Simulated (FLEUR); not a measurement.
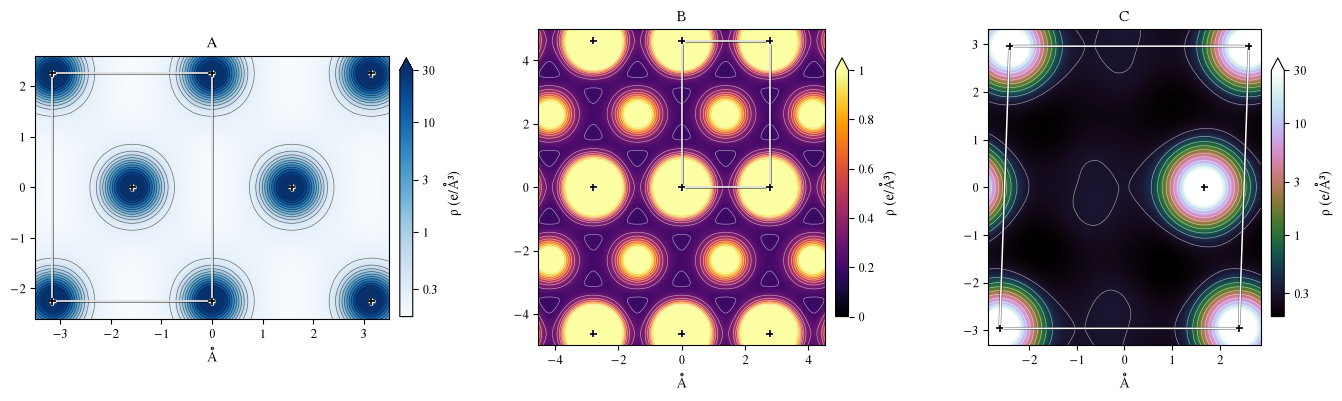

The electron density of 3 systems, each on a plane through atoms (crosses mark nuclei in the plane).

Method: Kohn-Sham DFT of a periodic cell, PBEsol, all-electron (FLEUR).

System 1: Ta, the (011) plane of the conventional cell. Space group C2/m; a structure from a database of computed crystals, not necessarily the ambient phase; changed on purpose from its base cell (strain component 4 = -0.04).

```
CELL_PARAMETERS angstrom
0.00000 5.02359 -0.10047
-2.90037 0.00000 0.00000
0.00000 -0.10333 5.16627
ATOMIC_POSITIONS crystal
Ta 0.33333 0.00000 0.25000
Ta 0.83333 0.50000 0.25000
Ta 0.16667 0.50000 0.75000
Ta 0.66667 0.00000 0.75000
```

System 2: Pd, the (100) plane of the conventional cell. Space group P6₃/mmc; a cell that goes back to a database of computed crystals (as listed there, or changed since), not necessarily the ambient phase.

```yaml
crystal:
  lattice:
    - [2.78367, 0.00000, 0.00000]
    - [-1.39183, 2.41072, 0.00000]
    - [0.00000, 0.00000, 4.62889]
  atoms:
    - { symbol: Pd, position: [0.33333, 0.66667, 0.25000] }
    - { symbol: Pd, position: [0.66667, 0.33333, 0.75000] }
```

System 3: Al, the (11̄0) plane of the conventional cell. Space group I4/mmm; a structure from a database of computed crystals, not necessarily the ambient phase; changed on purpose from its base cell (strain component 1 = -0.01).

```yaml
crystal:
  lattice:
    - [0.00000, 0.00000, -3.18244]
    - [0.00000, 3.18244, 0.00000]
    - [3.15061, 0.00000, 0.00000]
  atoms:
    - { symbol: Al, position: [0.00000, 0.00000, 0.00000] }
    - { symbol: Al, position: [0.50000, 0.50000, 0.50000] }
```

> Which map belongs to which system?

Panel A is system 3, Al: the plane holds Al. Al–Al (2.75 Å): ρ at the midpoint is about 0.22 e/Å³. Panel B is system 2, Pd: the plane holds Pd. Pd–Pd (2.78 Å): ρ is about 0.28 e/Å³ halfway. Panel C is system 1, Ta: the plane holds Ta. Ta–Ta (3.05 Å): the density is about 0.25 e/Å³ at the midpoint.

Run times: 3 timed runs behind this (PBEsol single point) needed 30 s to 3.1 min of wall time each, on one thread of Arm Neoverse V1 or Arm Neoverse V2. Launch command: `inpgen -f crystal.txt -profile fastHighL; fleur_MPI`. The hosts were shared with other jobs, which can slow a run.
